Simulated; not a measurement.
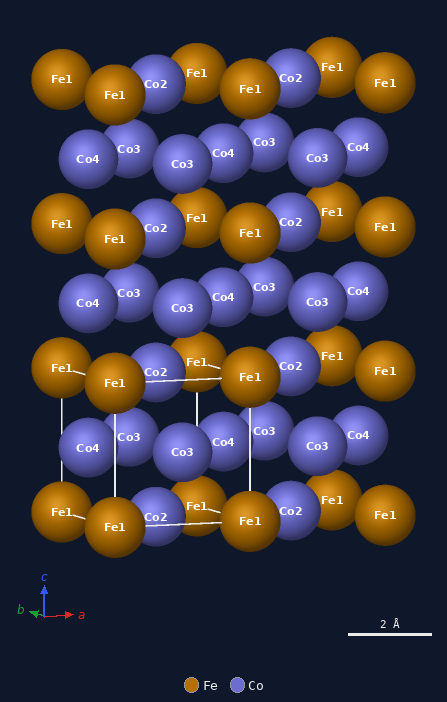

The structure as given in the input (spheres-only view of the cell of the calculation, repeated 2 × 1 × 3, seen slightly off an axis; atoms are numbered from 1 in the order of the input).

**Two runs on FeCo3**

System: FeCo3 (Pm-3m, 4 atoms in the cell).
Method of run A: DFT PBE, scalar-relativistic, plane waves, PAW, spin-polarised.

The structure derives from a Materials Project entry. Text and figures count atoms from 1; the logs count them from 0 in places.

Input, run A:
```yaml
crystal:
  lattice:
    - [3.53570262, 0.0, 0.0]
    - [0.0, 3.53570262, 0.0]
    - [0.0, 0.0, 3.53570262]
  atoms:
    - { symbol: Fe, position: [0.0, 0.0, 0.0], spin: 4.0 }
    - { symbol: Co, position: [0.5, 0.5, 0.0], spin: 3.0 }
    - { symbol: Co, position: [0.5, 0.0, 0.5], spin: 3.0 }
    - { symbol: Co, position: [0.0, 0.5, 0.5], spin: 3.0 }
basis:
  ecutwfc: 420
kpoints:
  mp_grid: { grid: [6, 6, 6] }
hamiltonian:
  xc: pbe
scf:
  occupations: { method: gaussian, width: 0.1 }
output:
  forces: true
  stress: true
  eigenvalues: true
  populations: true
magnetization:
  spin_polarized: true
```

Launched with:
```bash
dft run input.yaml --threads 1 --pin off --max-ram 2560MiB --backend cpu --events-out ev --progress --plain --runs-dir out
```

Hardware: 1 thread of Arm Neoverse V2, 24 GiB of memory available, shared host.

Output, shortened to warnings, some set-up lines, iterations and results (run A):
```
Basis set: ecut = 420 eV, 847 PW (Γ), exchange–correlation on 48×48×48 points (8 copies of the dense FFT grid, shifted against one another)
Symmetry: 48 space group operations
k-points: 20 of 216
Initial density: superposition of atomic densities (chi_scale 0.1, normalization cell)
[...]
SCF iter   1: F=—  HF=-19858.518680 eV  |F-HF|=—  |Δ(HF+E_count)|=         —  Δρ=1.77e-1 (↑1.77e-1 ↓6.86e-2)  dr2=4.67e0  dr2_m=5.51e0  M=8.188 μB ∫|m|=8.427 μB  β_m=0.30  …
SCF iter   2: F=—  HF=-19856.714674 eV  |F-HF|=—  |Δ(HF+E_count)|=    1.80e0  Δρ=8.98e-2 (↑8.98e-2 ↓6.70e-2)  dr2=3.86e-1  dr2_m=2.42e0  M=8.207 μB ∫|m|=8.510 μB  β_m=0.47  …
SCF iter   3: F=—  HF=-19858.235214 eV  |F-HF|=—  |Δ(HF+E_count)|=    1.52e0  Δρ=3.67e-2 (↑3.51e-2 ↓3.67e-2)  dr2=9.01e-3  dr2_m=5.16e-1  M=7.861 μB ∫|m|=8.304 μB  β_m=0.62  …
SCF iter   4: F=—  HF=-19858.908394 eV  |F-HF|=—  |Δ(HF+E_count)|=   6.73e-1  Δρ=1.79e-2 (↑9.64e-3 ↓1.79e-2)  dr2=2.34e-1  dr2_m=1.00e-2  M=7.641 μB ∫|m|=8.170 μB  β_m=0.76  …
SCF iter   5: F=—  HF=-19858.883363 eV  |F-HF|=—  |Δ(HF+E_count)|=   2.50e-2  Δρ=9.77e-3 (↑9.77e-3 ↓8.66e-3)  dr2=8.65e-2  dr2_m=2.08e-3  M=7.616 μB ∫|m|=8.154 μB  β_m=0.61  …
SCF iter   6: F=—  HF=-19858.871106 eV  |F-HF|=—  |Δ(HF+E_count)|=   1.23e-2  Δρ=2.67e-3 (↑2.67e-3 ↓2.43e-3)  dr2=2.87e-3  dr2_m=2.39e-4  M=7.592 μB ∫|m|=8.128 μB  β_m=0.81  …
SCF iter   7: F=—  HF=-19858.874353 eV  |F-HF|=—  |Δ(HF+E_count)|=   3.25e-3  Δρ=2.20e-3 (↑3.40e-4 ↓2.20e-3)  dr2=1.75e-3  dr2_m=4.99e-4  M=7.609 μB ∫|m|=8.145 μB  β_m=0.74  …
SCF iter   8: F=—  HF=-19858.874332 eV  |F-HF|=—  |Δ(HF+E_count)|=   2.10e-5  Δρ=7.60e-4 (↑3.93e-4 ↓7.60e-4)  dr2=3.49e-4  dr2_m=8.39e-5  M=7.613 μB ∫|m|=8.149 μB  β_m=0.87  …
SCF iter   9: F=—  HF=-19858.874305 eV  |F-HF|=—  |Δ(HF+E_count)|=   2.63e-5  Δρ=3.83e-4 (↑1.73e-4 ↓3.83e-4)  dr2=6.09e-5  dr2_m=1.60e-5  M=7.609 μB ∫|m|=8.145 μB  β_m=0.94  …
SCF iter  10: F=—  HF=-19858.874321 eV  |F-HF|=—  |Δ(HF+E_count)|=   1.58e-5  Δρ=1.84e-4 (↑5.81e-5 ↓1.84e-4)  dr2=1.76e-5  dr2_m=2.48e-6  M=7.609 μB ∫|m|=8.145 μB  β_m=0.97  …
SCF iter  11: F=—  HF=-19858.874320 eV  |F-HF|=—  |Δ(HF+E_count)|=   8.12e-7  Δρ=1.08e-5 (↑1.08e-5 ↓9.58e-6)  dr2=1.70e-7  dr2_m=1.77e-9  M=7.609 μB ∫|m|=8.145 μB  β_m=0.98  …
SCF iter  12: F=—  HF=-19858.874320 eV  |F-HF|=—  |Δ(HF+E_count)|=   2.18e-8  Δρ=1.57e-5 (↑1.57e-5 ↓9.49e-6)  dr2=1.62e-7  dr2_m=4.59e-9  M=7.609 μB ∫|m|=8.145 μB  β_m=0.85  …
SCF iter  13: F=-19858.874320 eV  HF=-19858.874320 eV  |F-HF|=4.96e-9  |Δ(HF+E_count)|=   4.46e-8  Δρ=3.34e-6 (↑1.75e-6 ↓3.34e-6)  dr2=7.09e-9  dr2_m=1.09e-9  M=7.609 μB …
SCF 1 converged in 13 iterations: F = -19858.874320 eV  dr2 = 7.09e-9
SCF converged after 13 iterations
Magnetization: 7.6088 μB (37.3044 up, 29.6956 down)
Absolute magnetization: 8.1468 μB (∫|ρ↑−ρ↓|, with the PAW one-centre terms)
Spin contamination: 0.1237 ħ² per cell (⟨S²⟩ above its minimum at these occupations)
Per-site moments (μB) at R_I (Å): [(2.65746605115805, 1.0312992107801802), (1.7266915216842333, 1.0312992107801802), (1.7266915216842336, 1.0312992107801802), (1.7266915216842333, 1.0312992107801802)]
Free energy (F): -19858.874320 eV
Harris-Foulkes:  -19858.874320 eV  (|F-HF|=4.96e-9)
Internal energy: -19858.851625 eV  (E = F + TS)
E sigma→0 (E₀):  -19858.862972 eV
Entropy (-TS):   -0.022696 eV (-5.674 meV/atom)
Fermi energy:    18.573563 eV
--- Per-component energies (eV) ---
  E_band       = -951.599368
  E_kinetic    = 1710.241830
  E_local      = -10614.842443  (includes V_loc(G=0)·N_el)
  E_nonlocal   = 1582.619625
  E_hartree    = 4451.597776
  E_xc         = -594.662745
  E_vxc        = -767.028640  (∫ρ·V_xc dr)
  E_paw        = -5912.759537  (= ΣΔE_a)
  E_vpaw       = -1765.791772  (= ΣTr[D̂ρ^β])
  E_aug_tail   = 0.001042  (compensation charges beyond the density's cutoff)
  E_ewald      = -10481.047173
  E_smearing   = -0.022696  (= −TS)
  E_closure    = 0.000000  (closes the sum)
  Σ components = -19858.874320   (vs F -19858.874320, Δ=0.00e0)
--- Forces (eV/Å), atoms counted from 1 ---
  atom   1  Fe     0.00000000     0.00000000     0.00000000
  atom   2  Co     0.00000000     0.00000000     0.00000000
  atom   3  Co     0.00000000    -0.00000000    -0.00000000
  atom   4  Co     0.00000000     0.00000000    -0.00000000
  max |Σ_I F_I| component: 1.85e-28 eV/Å
--- Stress (GPa, compression-positive) ---
        2.644148      -0.000000       0.000000
        0.000000       2.644148       0.000000
        0.000000       0.000000       2.644148
  P = ⅓ Tr σ = 2.6441 GPa (26.441 kbar)
--- Löwdin populations: 4 sites ---
  site symbol       q [e]    m [muB]
     0     Fe     15.7806     2.7076
     1     Co     16.7685     1.7192
     2     Co     16.7685     1.7192
     3     Co     16.7685     1.7192
  spilling = 0.013639 (of n_electrons = 67.000000)
```

For run B the input was changed thus:
```diff
-    - [3.53570262, 0.0, 0.0]
-    - [0.0, 3.53570262, 0.0]
-    - [0.0, 0.0, 3.53570262]
+    - [3.5721540735, -0.0275255438, -0.0181245131]
+    - [-0.0275255438, 3.5689489459, -0.0232513138]
+    - [-0.0181245131, -0.0232513138, 3.507546981]
-    - { symbol: Fe, position: [0.0, 0.0, 0.0], spin: 4.0 }
-    - { symbol: Co, position: [0.5, 0.5, 0.0], spin: 3.0 }
-    - { symbol: Co, position: [0.5, 0.0, 0.5], spin: 3.0 }
-    - { symbol: Co, position: [0.0, 0.5, 0.5], spin: 3.0 }
+    - { symbol: Fe, position: [0.0260725471, 0.0326027914, -0.0477834004], spin: 2.67 }
+    - { symbol: Co, position: [0.4579454134, 0.4883795985, -0.0513251958], spin: 1.78 }
+    - { symbol: Co, position: [0.5097400828, -0.0474838799, 0.5185504739], spin: 1.78 }
+    - { symbol: Co, position: [0.0107045508, 0.4478103975, 0.4990532067], spin: 1.75 }
```

What does this change do to the results?

With the same functional and potentials, run B lies 228.2 meV per atom higher. The net moment of the cell goes from 7.61 to 7.06 μB. The pressure goes from 2.64 to 9.53 GPa. The largest force goes from 0.000 to 3.240 eV/Å. The volume per atom goes from 11.05 to 11.18 Å³. The SCF takes 16 iterations against 13. The irreducible k-points go from 20 to 112. The plane waves at Γ go from 847 to 877. On the same kind of shared host run B took about 9.1 times as long.

Output, shortened to warnings, some set-up lines, iterations and results (run B):
```
Basis set: ecut = 420 eV, 877 PW (Γ), exchange–correlation on 48×48×48 points (8 copies of the dense FFT grid, shifted against one another)
Symmetry: 1 space group operations
k-points: 112 of 216 (time reversal used)
Initial density: superposition of atomic densities (chi_scale 0.1, normalization cell)
[...]
SCF iter   1: F=—  HF=-19856.541306 eV  |F-HF|=—  |Δ(HF+E_count)|=         —  Δρ=9.25e-2 (↑9.25e-2 ↓5.51e-2)  dr2=4.76e0  dr2_m=6.29e-1  M=6.039 μB ∫|m|=6.234 μB  β_m=0.30  …
SCF iter   2: F=—  HF=-19855.125697 eV  |F-HF|=—  |Δ(HF+E_count)|=    1.42e0  Δρ=4.23e-2 (↑2.14e-2 ↓4.23e-2)  dr2=6.31e-1  dr2_m=3.35e-1  M=7.166 μB ∫|m|=7.417 μB  β_m=0.32  …
SCF iter   3: F=—  HF=-19856.085247 eV  |F-HF|=—  |Δ(HF+E_count)|=   9.60e-1  Δρ=3.01e-2 (↑3.01e-2 ↓2.84e-2)  dr2=3.40e-1  dr2_m=2.94e-1  M=7.326 μB ∫|m|=7.629 μB  β_m=0.65  …
SCF iter   4: F=—  HF=-19857.829579 eV  |F-HF|=—  |Δ(HF+E_count)|=    1.74e0  Δρ=1.91e-2 (↑1.91e-2 ↓1.04e-2)  dr2=2.53e-1  dr2_m=3.04e-2  M=7.208 μB ∫|m|=7.655 μB  β_m=0.83  …
SCF iter   5: F=—  HF=-19857.968466 eV  |F-HF|=—  |Δ(HF+E_count)|=   1.39e-1  Δρ=1.00e-2 (↑8.06e-3 ↓1.00e-2)  dr2=5.75e-2  dr2_m=1.09e-2  M=7.060 μB ∫|m|=7.559 μB  β_m=0.67  …
[... 7 lines ...]
SCF iter  13: F=—  HF=-19857.961479 eV  |F-HF|=—  |Δ(HF+E_count)|=   4.19e-7  Δρ=3.06e-5 (↑2.23e-5 ↓3.06e-5)  dr2=7.64e-7  dr2_m=5.52e-8  M=7.064 μB ∫|m|=7.581 μB  β_m=0.96  …
SCF iter  14: F=—  HF=-19857.961479 eV  |F-HF|=—  |Δ(HF+E_count)|=   5.41e-8  Δρ=2.22e-5 (↑1.54e-5 ↓2.22e-5)  dr2=3.79e-7  dr2_m=1.26e-8  M=7.064 μB ∫|m|=7.581 μB  β_m=0.74  …
SCF iter  15: F=—  HF=-19857.961479 eV  |F-HF|=—  |Δ(HF+E_count)|=   4.28e-8  Δρ=3.64e-6 (↑1.49e-6 ↓3.64e-6)  dr2=9.00e-9  dr2_m=9.13e-10  M=7.064 μB ∫|m|=7.581 μB  β_m=0.87  …
SCF iter  16: F=-19857.961479 eV  HF=-19857.961479 eV  |F-HF|=1.66e-8  |Δ(HF+E_count)|=  8.77e-10  Δρ=6.03e-6 (↑1.86e-6 ↓6.03e-6)  dr2=1.97e-8  dr2_m=2.34e-9  M=7.064 μB …
SCF 1 converged in 16 iterations: F = -19857.961479 eV  dr2 = 1.97e-8
SCF converged after 16 iterations
Magnetization: 7.0642 μB (37.0321 up, 29.9679 down)
Absolute magnetization: 7.5840 μB (∫|ρ↑−ρ↓|, with the PAW one-centre terms)
Spin contamination: 0.1215 ħ² per cell (⟨S²⟩ above its minimum at these occupations)
Per-site moments (μB) at R_I (Å): [(2.409023923625924, 0.9026353136228679), (1.6006296561066458, 0.9177801464800552), (1.6049400533661533, 0.9330594689074678), (1.5765331604624633, 0.9026353136228679)]
Free energy (F): -19857.961479 eV
Harris-Foulkes:  -19857.961479 eV  (|F-HF|=1.66e-8)
Internal energy: -19857.936820 eV  (E = F + TS)
E sigma→0 (E₀):  -19857.949149 eV
Entropy (-TS):   -0.024659 eV (-6.165 meV/atom)
Fermi energy:    18.259128 eV
--- Per-component energies (eV) ---
  E_band       = -969.582348
  E_kinetic    = 1715.531524
  E_local      = -10934.772759  (includes V_loc(G=0)·N_el)
  E_nonlocal   = 1585.090451
  E_hartree    = 4601.801069
  E_xc         = -595.285120
  E_vxc        = -767.880896  (∫ρ·V_xc dr)
  E_paw        = -5915.462940  (= ΣΔE_a)
  E_vpaw       = -1771.146751  (= ΣTr[D̂ρ^β])
  E_aug_tail   = 0.001096  (compensation charges beyond the density's cutoff)
  E_ewald      = -10314.840140
  E_smearing   = -0.024659  (= −TS)
  E_closure    = -0.000000  (closes the sum)
  Σ components = -19857.961479   (vs F -19857.961479, Δ=0.00e0)
--- Forces (eV/Å), atoms counted from 1 ---
  atom   1  Fe    -1.35319393    -2.20447760     1.95072014
  atom   2  Co     2.08901359     0.27434798     1.85286164
  atom   3  Co     0.27835856     0.38339519    -1.94772740
  atom   4  Co    -1.01415357     1.54674604    -1.85581298
  max |Σ_I F_I| component: 4.14e-5 eV/Å
--- Stress (GPa, compression-positive) ---
        8.294787       4.153619       2.597358
        4.153619      10.119530      -3.352274
        2.597359      -3.352278      10.184411
  P = ⅓ Tr σ = 9.5329 GPa (95.329 kbar)
--- Löwdin populations: 4 sites ---
  site symbol       q [e]    m [muB]
     0     Fe     15.8067     2.5248
     1     Co     16.7715     1.5992
     2     Co     16.7734     1.5977
     3     Co     16.7769     1.5789
  spilling = 0.013008 (of n_electrons = 67.000000)
```

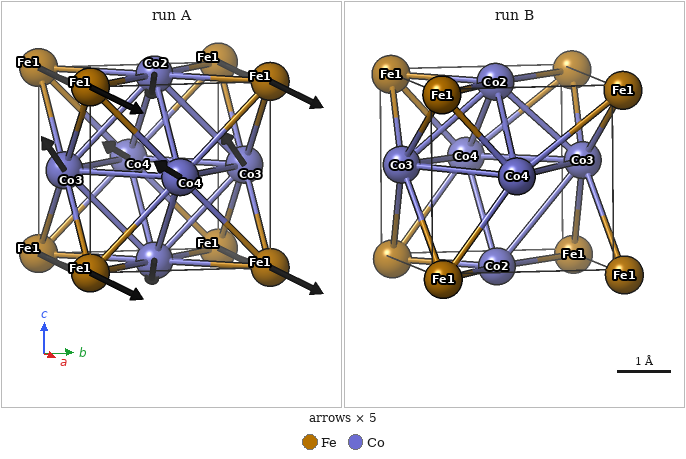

The two input geometries at one scale (ball-and-stick view of the cell of the calculation, seen slightly off an axis). The black arrows on the first give the shifts of the atoms relative to the cell, with their mean removed, magnified 5 times. Fe1 moves most relative to the cell: 0.23 Å. Largest moves by element: Fe 0.23 Å, Co 0.19 Å. (The mean shift of all atoms is removed.) The drawn cell changes as follows: a 3.536 → 3.572 Å (+1.0 %), b 3.536 → 3.569 Å (+0.9 %), c 3.536 → 3.508 Å (−0.8 %), α 90.0° → 90.8°, β 90.0° → 90.6°, γ 90.0° → 90.9°; the volume changes by +1.2 %. Among the contacts that change: Fe1–Co4 2.500 → 2.853 Å, Co2–Co3 2.500 → 2.791 Å, Fe1–Co2 2.500 → 2.787 Å, Co2–Co4 2.500 → 2.235 Å.

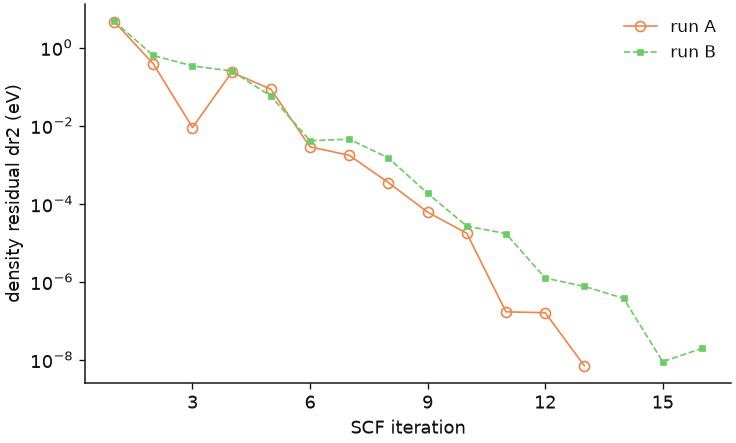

Convergence of the two runs: density residual dr2 against the SCF iteration. Run A takes 13 iterations in all, and run B takes 16.

The two runs side by side:

```csv
quantity,run A,run B
outcome,converged,converged
free energy per atom (eV),−4964.7186,−4964.4904
"energy per atom, smearing taken to zero (eV)",−4964.7157,−4964.4873
gap on the mesh (eV),0.00,0.00
net moment of the cell (μB),7.61,7.06
absolute moment of the cell (μB),8.15,7.58
pressure (GPa),2.64,9.53
volume per atom (Å³),11.05,11.18
largest force (eV/Å),0.000,3.240
SCF iterations,13,16
irreducible k-points,20,112
plane waves at Γ,847,877
wall time (shared host),8.1 s,74 s
```

For run B: The cell is under a pressure of 9.5 GPa at this level, so it is not at its volume of zero pressure.
